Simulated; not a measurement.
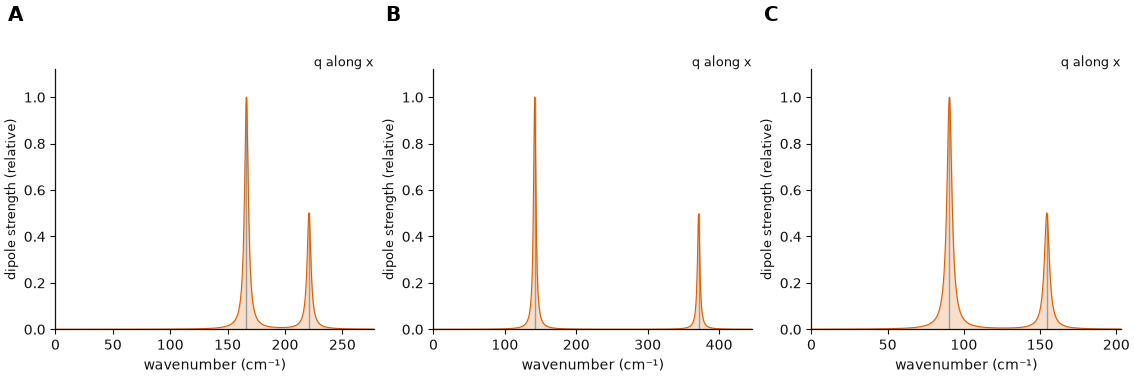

Each panel shows the polar optical modes, transverse and longitudinal, approaching the zone centre along x for one of these solids: CsCl, Pm-3m (No. 221), 35.1 Å³/atom; LiCl, Fm-3m (No. 225), 17.7 Å³/atom; Na₂Se, Fm-3m (No. 225), 25.5 Å³/atom.

Computed with an electronic-structure code: optical phonons of an insulator on the approach to the zone centre along x, y and z with the field of polar modes, imaginary frequencies are negative; plane waves with PAW datasets. Level: PBE, no spin polarisation.

> Which panel belongs to which solid?

A is Na₂Se (strongest line at 166.4, highest clear line at 220.9 cm⁻¹); B is LiCl (strongest line at 141.8, highest clear line at 371.3 cm⁻¹); C is CsCl (strongest line at 90.5, highest clear line at 154.4 cm⁻¹).

Time and hardware: 3 timed runs behind this (PBE phonon) took 16 s to 3.9 min of wall time each, on one thread (processor not recorded). The program was a development build.
